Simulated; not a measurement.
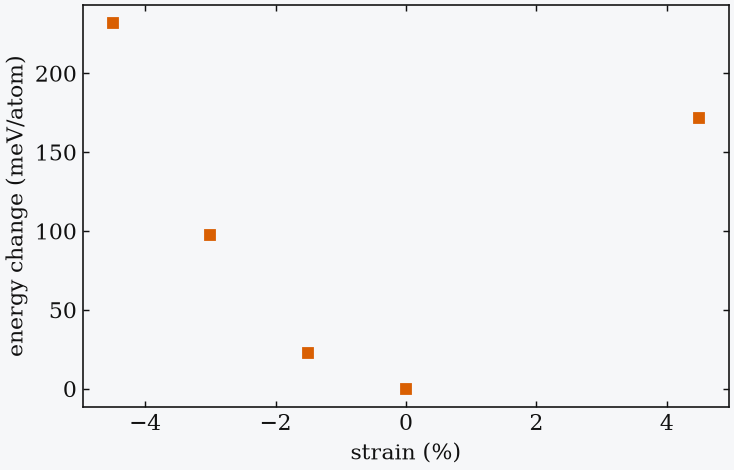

The figure shows the energy change against strain for NbRh, space group P4/mmm (No. 123).

Cell as given: a = 2.863 Å, b = 2.863 Å, c = 3.874 Å, α = 90.00°, β = 90.00°, γ = 90.00°; 2 atoms.

How it was computed, with an electronic-structure code: energy, stress and cell of a relaxed crystal along a series of strains, atoms and what the cell freedom names relaxed within the symmetry; plane waves with PAW datasets, Γ-centred k mesh; energies extrapolated to zero smearing. Level: PBE, no spin polarisation.

- wave cutoff: 420 eV
- k mesh: 14×14×12
- occupations: Gaussian
- smearing width: 0.1 eV
- strain kind: isotropic
- cell freedom: cell held, all vectors scaled

The points at strain 1.5 % and 3.0 % are left out of the plot. What values does the calculation give there?

```csv
strain (%),energy change (meV/atom)
1.5,21
3.0,80
```

Time and hardware: 7 timed runs behind this (PBE single point; inputs of 2 atoms) took 5.2 to 6.5 s of wall time each (median 5.9 s), on one thread (processor not recorded). The program was a development build.
